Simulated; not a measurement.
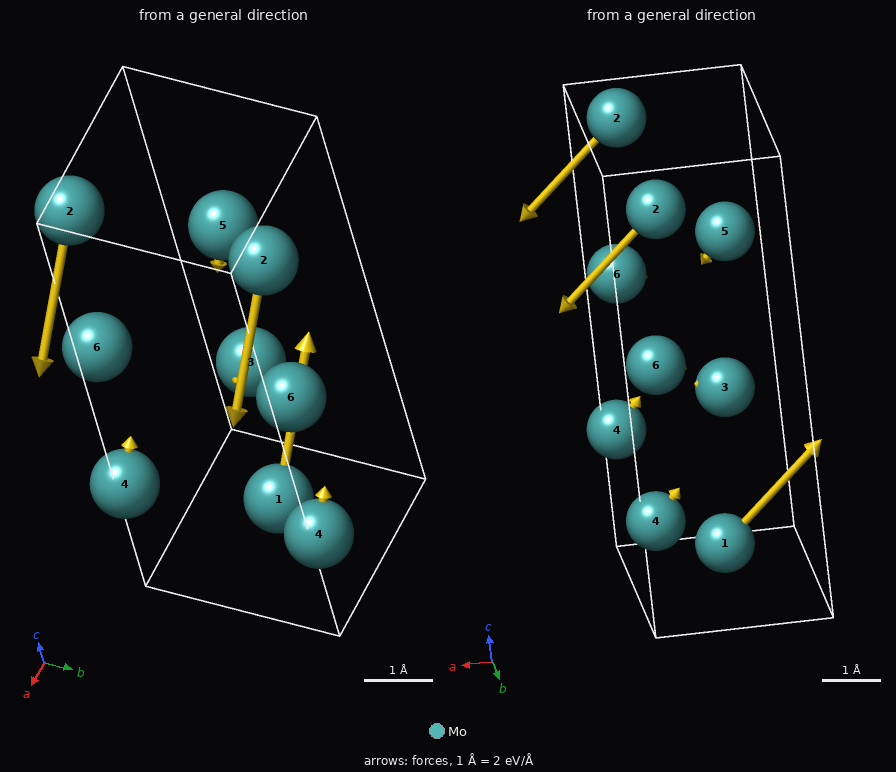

Structure drawing (spheres-only), viewed from two general directions. The outline marks the simulation cell. The arrows are the computed forces on the atoms.

System: Mo. Method used: DFT PBE, scalar-relativistic, plane waves, PAW. It ran with plane-wave cutoff 420 eV, a 19×19×7 k-point grid, Gaussian smearing of 0.15 eV, no spin polarisation.

Would an optimiser stop at this geometry?

No. The atoms still feel forces of up to about 4.1 eV/Å, far above a usual threshold of 0.01 to 0.03 eV/Å.

On which atom is the force largest?

Mo1 and Mo2, about 4.1 eV/Å.

The model was built from a structure as deposited in the Crystallography Open Database. The cell was then strained or its atoms displaced on purpose. A calculation with the program used it as input.

Time and hardware: the PBE single point behind this (6 atoms in its input) needed 66 s (wall time) on 2 threads of Arm Neoverse V1, with a peak memory of 2 GiB. The host was shared, and the program was a development build.
